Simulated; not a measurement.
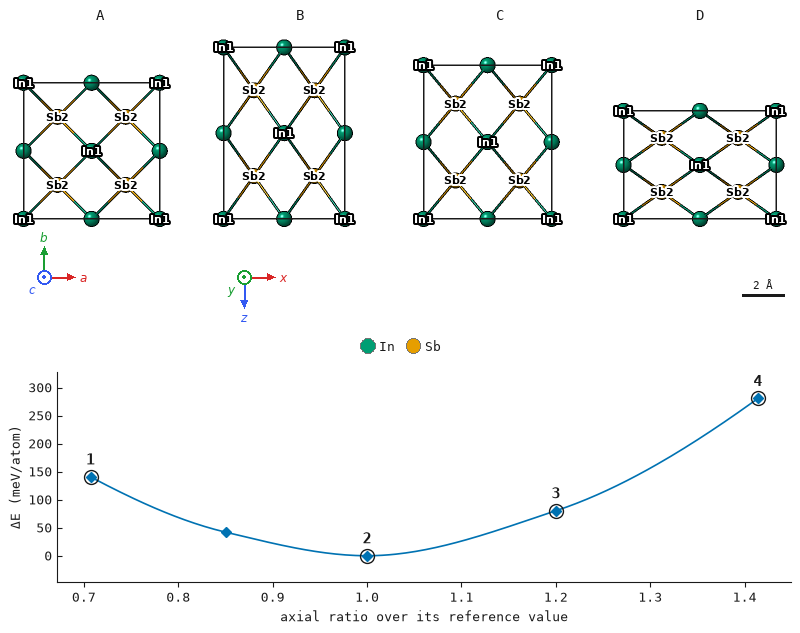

Crystalline InSb (F-43m): the ratio of the cell's length along z to its lengths across, counted as 1 for the reference, is changed at fixed volume (a tetragonal or Bain path), with the atoms kept at their fractional coordinates. x, y and z are the Cartesian axes of the input. The frames are shuffled; the numbered points of the plot belong to them. A ball-and-stick model of the conventional cell (4 times the calculation's cell), seen along the c axis. Lengths and directions refer to the drawn axes.

These are results of an electronic-structure code, DFT PBEsol, scalar-relativistic, plane waves, PAW, not measurements. (plane-wave cutoff 420 eV; k-point mesh 18 × 18 × 18; occupations gaussian; smearing width 0.15 eV; no spin polarisation). Energies (free energies at the smearing named) are counted from the relaxed crystal.

**Match the frames to the points.**

Point 1 is frame D (the relative ratio 0.707, 140.6 meV/atom); 2 is frame A (the relative ratio 1.00, 0.0 meV/atom); 3 is frame C (the relative ratio 1.20, 80.2 meV/atom); 4 is frame B (the relative ratio 1.414, 280.4 meV/atom). Of the computed points the lowest is at the relative ratio 1.00, 0.0 meV/atom. At the ends of the scan the energy is 140.6 meV/atom (0.707) and 280.4 meV/atom (1.414). The distortion takes the space group from F-43m to I-4m2. At the relative ratio 1.414 the cell of the drawing goes a 6.520 → 5.809 Å, b 6.520 → 8.214 Å, c 6.520 → 5.809 Å.

Time and hardware: 5 of the runs behind this (PBEsol single point; inputs of 2 atoms) took 37 s to 1.9 min of wall time each (median 1.8 min), on one thread of Intel Xeon at 2.5 GHz (Skylake/Cascade Lake). Launch command: `dft run input.yaml --threads 1 --pin off --max-ram 2560MiB --backend cpu --events-out ev --progress --plain --runs-dir out`. The hosts were shared, so the times are rough. The program was a development build.
